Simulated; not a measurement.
ZnSnO3

```
Zn Sn O
1.0
    -2.67114    4.62656    0.00000
     5.34229    0.00000    0.00000
     0.00000    0.00000  -14.20991
Zn Sn O
6 6 18
Direct
  0.00000 0.00000 0.71660
  0.33333 0.66667 0.38327
  0.66667 0.33333 0.04994
  0.33333 0.66667 0.88327
  0.66667 0.33333 0.54994
  0.00000 0.00000 0.21660
  0.00000 0.00000 0.99814
  0.33333 0.66667 0.66481
  0.66667 0.33333 0.33147
  0.66667 0.33333 0.83147
  0.00000 0.00000 0.49814
  0.33333 0.66667 0.16481
  0.63112 0.65552 0.76222
  0.96445 0.32219 0.42889
  0.29778 0.98885 0.09555
  0.02440 0.36888 0.76222
  0.35774 0.03555 0.42889
  0.69107 0.70222 0.09555
  0.34448 0.97560 0.76222
  0.67781 0.64226 0.42889
  0.01115 0.30893 0.09555
  0.67781 0.03555 0.92889
  0.01115 0.70222 0.59555
  0.34448 0.36888 0.26222
  0.96445 0.64226 0.92889
  0.29778 0.30893 0.59555
  0.63112 0.97560 0.26222
  0.35774 0.32219 0.92889
  0.69107 0.98885 0.59555
  0.02440 0.65552 0.26222
```

Space group R3c; a structure from a database of computed crystals, not necessarily the ambient phase.

Method: DFT PBE, scalar-relativistic, plane waves, PAW.

Question: What can the converged valence pseudo-density and electron localisation function tell about the bonding?

Answer: Zn–O (2.02 Å): the density is about 0.54 e/Å³ at the midpoint; the ELF peaks at about 0.85 in the valence shell of O, 0.6 Å from its nucleus, and is about 0.25 at the midpoint: no localised pair shows between them.
Sn–O (2.07 Å): ρ at the midpoint is about 0.65 e/Å³; the ELF peaks at about 0.80 in the valence shell of O, 0.6 Å from its nucleus, and is about 0.25 at the midpoint (no localised pair shows between them).
Sn–O (2.13 Å): ρ at the midpoint is about 0.57 e/Å³; the ELF peaks at about 0.80 in the valence shell of O, 0.6 Å from its nucleus, and is about 0.25 at the midpoint (no localised pair shows between them).

Question: Metal or insulator at this level of theory?

Answer: It is gapped, with a Kohn–Sham gap of 1.1 eV on the k-point mesh (the band edges may lie off the mesh, which would make the gap smaller).

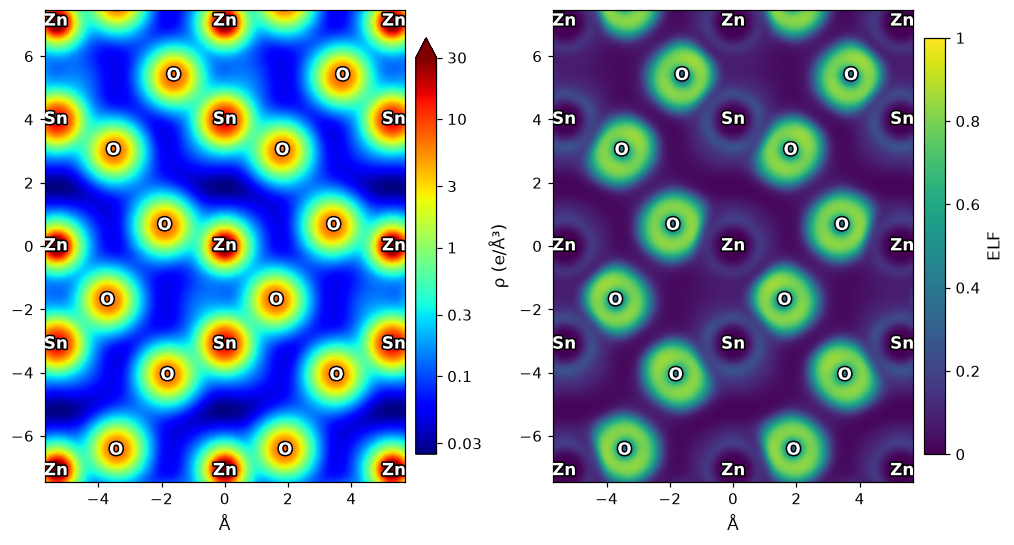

Computed valence pseudo-density and electron localisation function on the (100) plane of the conventional cell, in this order. 

The density is the valence pseudo-density of a PAW calculation; it isn't the true density close to the nuclei.

Time and hardware: a run of the PBE cell relaxation behind this (10 atoms in its input) took 3 min on 2 threads of Arm Neoverse N1, with a peak memory of 0.54 GiB. Launch command: `dft run input.yaml --threads 2 --pin off --max-ram 5120MiB --backend cpu --events-out ev --progress --plain --runs-dir out`. The host was shared, so the time is rough. The program was a development build.
